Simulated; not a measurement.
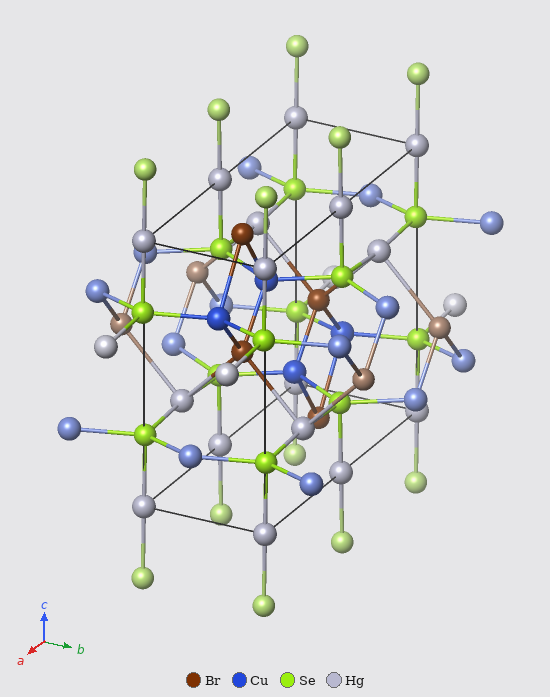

Crystal structure, ball-and-stick style, seen from a general direction. The wireframe shows the conventional unit cell. The bonded neighbours beyond the faces are included, in fainter colours.

Cell dimensions are a = 10.14 Å, b = 4.28 Å, c = 9.20 Å, α = 90.00°, β = 90.00°, γ = 90.00°.

The composition is CuHgSeBr.

> Space group?

Pmma (No. 51).

> What does the coordination shell of Cu look like?

Two Br and two Se in a distorted tetrahedral arrangement (about 2.4 to 2.8 Å to Br, 2.4 Å to Se).

> What is the coordination of Se?

Two Cu and two Hg (about 2.4 Å to Cu, 2.5 Å to Hg).

Note that this is a structure as deposited in the Crystallography Open Database, scaled to 98.1 % of the listed volume, and that it hasn't been relaxed. The program was used for an electronic-structure calculation on it.

At this level of theory the cell isn't at rest (force components up to 0.6 eV/Å), so its distances can differ from those at equilibrium, the more so the softer the solid.

A run of the calculation behind this (16 atoms in its input) took 2.3 min on one thread of Intel Xeon Platinum 8375C (Ice Lake), with a peak memory of 1.8 GiB. The host was shared, so the time is rough. The program was a development build.
